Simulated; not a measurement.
Read the following structure.

```xyz
12
Lattice="4.7845 0.0000 0.0000 0.0000 6.3155 0.0000 0.0000 0.0000 5.6789" Properties=species:S:1:pos:R:3 pbc="T T T"
C     2.3923    5.3871    4.2592
C     0.0000    2.2294    4.2592
C     0.0000    4.0862    1.4197
C     2.3923    0.9284    1.4197
O     3.3538    0.9241    0.7586
O     1.4307    0.9241    2.0808
O     3.8230    4.0819    0.7586
O     0.9616    2.2336    4.9203
O     0.9616    4.0819    2.0808
O     3.8230    2.2336    3.5980
O     3.3538    5.3914    3.5980
O     1.4307    5.3914    4.9203
```

### What crystal do these data define?

Formula: CO2. Space group Pbcn (No. 60), lattice primitive orthorhombic. Cell content 4 C, 8 O; Z = 4. The C atoms are each bonded to two O in a linear arrangement at 1.17 Å. The O atoms are each bonded to one C at 1.17 Å. The bonds build separate CO2 groups.

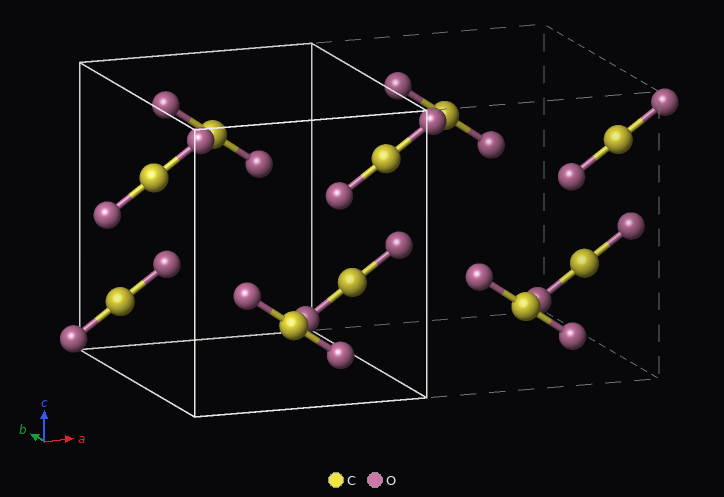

Shown here is a ball-and-stick view of the crystal, taken slightly off an axis. One conventional unit cell is drawn solid; the view covers 2×1×1 cells. Finite groups of bonded atoms are drawn whole.

Its origin is a structure based on an entry of the Materials Project. Earlier steps of the study may have refined or changed the cell and positions. A calculation with the program used it as input.

Timing: the PBE+D3(BJ) single point behind this (12 atoms in its input) took 9.7 s (wall time) on 2 threads of Arm Neoverse N1, with a peak memory of 0.47 GiB. Launch command: `dft run input.yaml --threads 2 --pin off --max-ram 5120MiB --backend cpu --events-out ev --progress --plain --runs-dir out`. The host was shared with other jobs. The program was a development build.
